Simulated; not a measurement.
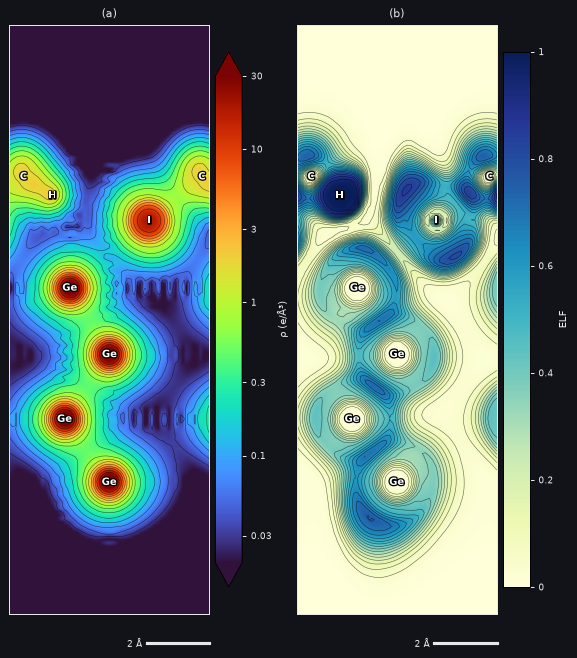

Ge16H3CI (slab). (a) valence pseudo-density; (b) ELF on the (100) plane of the calculation cell, a cut from vacuum to vacuum.

Theory: DFT PBE+D3(BJ), scalar-relativistic, plane waves, PAW.

The density is the valence pseudo-density of a PAW calculation; it isn't the true density close to the nuclei.

Input

```
crystal:
  lattice:
    - [8.0601468099, 0.0, 0.0]
    - [0.0, 5.6993844666, 0.0]
    - [0.0, 0.0, 26.5469101074]
  atoms:
    - { symbol: Ge, position: [0.25, 0.0, 0.301353339] }
    - { symbol: Ge, position: [0.75, 0.0, 0.301353339] }
    - { symbol: Ge, position: [0.5, 0.25, 0.301353339] }
    - { symbol: Ge, position: [0.0, 0.25, 0.301353339] }
    - { symbol: Ge, position: [0.5, 0.5, 0.3772580938] }
    - { symbol: Ge, position: [0.0, 0.5, 0.3772580938] }
    - { symbol: Ge, position: [0.75, 0.75, 0.3772580938] }
    - { symbol: Ge, position: [0.25, 0.75, 0.3772580938] }
    - { symbol: Ge, position: [0.75, -0.0021244953, 0.4558198178] }
    - { symbol: Ge, position: [0.25, -0.0021244953, 0.4558198178] }
    - { symbol: Ge, position: [0.0, 0.2521244953, 0.4558198178] }
    - { symbol: Ge, position: [0.5, 0.2521244953, 0.4558198178] }
    - { symbol: Ge, position: [0.0, 0.4985261277, 0.5322537564] }
    - { symbol: Ge, position: [0.5, 0.4985261277, 0.5322537564] }
    - { symbol: Ge, position: [0.25, 0.7514738723, 0.5322537564] }
    - { symbol: Ge, position: [0.75, 0.7514738723, 0.5322537564] }
    - { symbol: C, position: [0.75, 0.2495087092, 0.6833824559] }
    - { symbol: I, position: [0.75, 0.2495087092, 0.6030717911] }
    - { symbol: H, position: [0.7927091, 0.4228089247, 0.697312514] }
    - { symbol: H, position: [0.622521154, 0.2151550046, 0.697312514] }
    - { symbol: H, position: [0.834769746, 0.1105621984, 0.697312514] }
basis:
  ecutwfc: 420
kpoints:
  mp_grid: { grid: [3, 4, 1] }
hamiltonian:
  xc: pbe
  dispersion: d3bj
scf:
  occupations: { method: gaussian, width: 0.1 }
output:
  forces: true
  eigenvalues: true
  write_density: true
  write_potential: true
  elf: true
  volumetric_format: npy
relax:
  adjacent_minimum: "off"
  f_tol: 0.04
  max_steps: 100
  constraints: [{ sites: [0, 1, 2, 3, 4, 5, 6, 7] }]
efield:
  axis: 3
  dipole_correction: true
  ramp_width: 0.04
```

Run with:

```sh
dft run input.yaml --threads 4 --pin off --max-ram 10240MiB --backend cpu --events-out ev --progress --plain --runs-dir out
```

The fields are those of the run's last geometry, not of the input's.

Question: What do the fields say about this system?

Answer: The section cuts through Ge, C, I and H sites. C–H (1.09 Å): the density is about 2 e/Å³ at the midpoint; the ELF climbs to about 1 towards the hydrogen, as it does in any bond to H: a covalent bond by its length. C–I (2.19 Å): the density is about 0.77 e/Å³ at the midpoint; the ELF peaks at about 0.85 in the valence shell of C, 0.8 Å from its nucleus, and is about 0.65 at the midpoint. Ge–Ge (2.47 Å): ρ at the midpoint is about 0.46 e/Å³; the ELF peaks at about 0.70 between the atoms. Ge–I (3.32 Å): ρ at the midpoint is about 0.14 e/Å³; the ELF is about 0.20 at the midpoint. Ge–Ge (2.52 Å): ρ at the midpoint is about 0.44 e/Å³; the ELF peaks at about 0.75 between the atoms. The density dies away to nearly zero in the vacuum. The ELF also peaks beside I, away from the bonds: lone-pair regions.

The PBE+D3(BJ) relaxation behind this (21 atoms in its input) took 20 min of wall time on 4 threads of Arm Neoverse V1, with a peak memory of 3.9 GiB. The host was shared with other jobs. The program was a development build.
